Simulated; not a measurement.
```cif
data_structure
_symmetry_space_group_name_H-M 'P 1'
_symmetry_Int_Tables_number 1
_cell_length_a 3.9575
_cell_length_b 3.9575
_cell_length_c 9.6940
_cell_angle_alpha 90.000
_cell_angle_beta 90.000
_cell_angle_gamma 60.000
_cell_volume 131.49
loop_
_atom_site_label
_atom_site_type_symbol
_atom_site_fract_x
_atom_site_fract_y
_atom_site_fract_z
_atom_site_occupancy
Al1 Al 0.66667 0.66667 0.83333 1
Al2 Al 0.00000 0.00000 0.50000 1
Al3 Al 0.33333 0.33333 0.16667 1
Ni1 Ni 0.66667 0.66667 0.58333 1
Ni2 Ni 0.00000 0.00000 0.25000 1
Ni3 Ni 0.33333 0.33333 0.91667 1
Ni4 Ni 0.33333 0.33333 0.66667 1
Ni5 Ni 0.66667 0.66667 0.33333 1
Ni6 Ni 0.00000 0.00000 0.00000 1
Ni7 Ni 0.66667 0.66667 0.08333 1
Ni8 Ni 0.00000 0.00000 0.75000 1
Ni9 Ni 0.33333 0.33333 0.41667 1
```

Space group Fm-3m; a cell that goes back to a database of computed crystals (as listed there, or changed since), not necessarily the ambient phase; computed without spin polarisation.

These are results of an electronic-structure code, DFT PBEsol, scalar-relativistic, plane waves, PAW, not measurements.

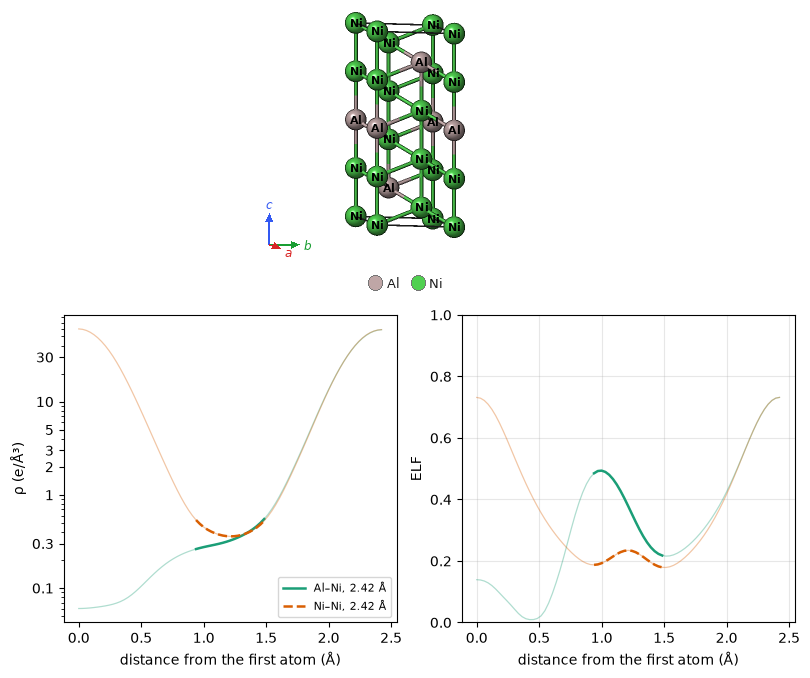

AlNi$_{3}$. Valence charge density (pseudo) and ELF along straight lines between neighbouring atoms. Thin, pale parts lie inside the atomic spheres. The structure is drawn too.

Core electrons are frozen (PAW), and the valence fields are smoothed inside the atomic spheres.

**What can be read from the curves?**

Al–Ni (2.42 Å): ρ is about 0.32 e/Å³ halfway; the ELF is about 0.40 at the midpoint.
Ni–Ni (2.42 Å): ρ at the midpoint is about 0.36 e/Å³; the ELF is about 0.25 at the midpoint: no localised pair shows between them.

Timing: the PBEsol single point behind this (12 atoms in its input) took 50 s of wall time on 2 threads of Arm Neoverse V2, with a peak memory of 1.2 GiB. Command: `dft run input.yaml --threads 2 --pin off --max-ram 5120MiB --backend cpu --events-out ev --progress --plain --runs-dir out`. The host was shared with other jobs. The program was a development build.
